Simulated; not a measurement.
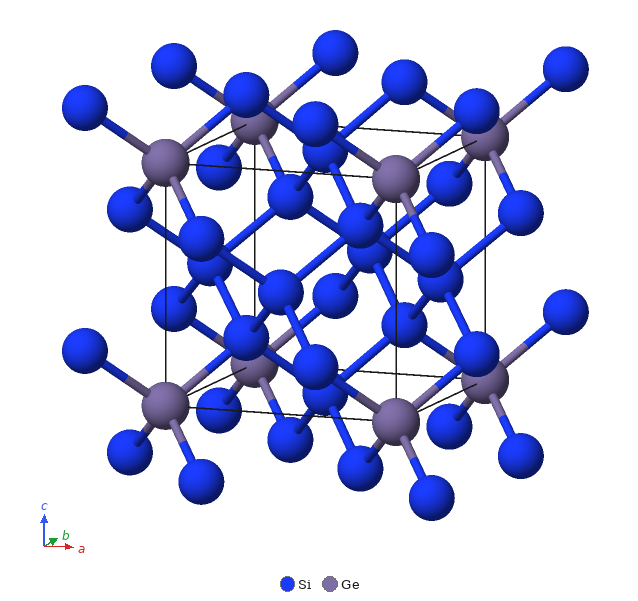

Ball-and-stick representation of a periodic structure, projected slightly off an axis. The wireframe shows the conventional unit cell. Atoms just outside the outline that bond to atoms inside are added.

Si7Ge, space group P-43m (No. 215), a = 5.468 Å, b = 5.468 Å, c = 5.468 Å, α = 90.00°, β = 90.00°, γ = 90.00°. The structure was taken from a structure listed in the Materials Project. Earlier steps of the study, as a rule a relaxation of our own, may have changed the cell and positions, so they can lie some per cent off the listed ones. It went into a calculation with the program.

This one geometry was computed with an electronic-structure code (DFT, plane waves, PAW) at five levels of theory: r2SCAN, PBE with spin-orbit coupling, PBE, PBE0 and HSE06. It was relaxed beforehand with r2SCAN.

**Which level gives the highest pressure at this volume, and what does that say about its equilibrium volume?**

Highest: PBE with spin-orbit coupling (1.6 GPa) and PBE (1.6 GPa), which points to the largest equilibrium volume. Lowest, with the smallest volume: r2SCAN (0.0 GPa), PBE0 (-0.3 GPa) and HSE06 (-0.1 GPa). Levels within 0.5 GPa of each other can't be told apart.

**How does the band gap change with the level of theory?**

PBE with spin-orbit coupling: a gap of 0.38 eV, direct; PBE: a gap of 0.41 eV, direct; r2SCAN: a gap of 0.59 eV, direct; HSE06: a gap of 0.96 eV, direct; PBE0: a gap of 1.60 eV, direct.

**Collect the results in a table.**

| level | cutoff (eV) | k-mesh of the run's cell | gap (eV) | pressure (GPa) |
| --- | --- | --- | --- | --- |
| r2SCAN | 500 | 6×6×6 | 0.59 | 0.0 |
| PBE with spin-orbit coupling | 420 | 6×6×6 | 0.38 | 1.6 |
| PBE | 420 | 6×6×6 | 0.41 | 1.6 |
| PBE0 | 420 | 4×4×4 | 1.60 | -0.3 |
| HSE06 | 420 | 4×4×4 | 0.96 | -0.1 |

Gaps are taken on the k-mesh, the band path or extra points of each run.

Timing: 5 timed runs behind this (inputs of 8 atoms) took 7.7 s to 1.8 min of wall time each (median 23 s), on 4 threads of Intel Xeon Platinum 8259CL (Skylake/Cascade Lake). For example: PBE band structure, 7.7 s; r2SCAN single point, 8.6 s; PBE0 single point, 99 s; HSE06 single point, 1.8 min. Launch command: `dft run input.yaml --threads 4 --pin off --max-ram 5529MiB --backend cpu --events-out ev --progress --plain --runs-dir out`. Each time covers all that its run computed. The hosts were shared with other jobs. The program was a development build.
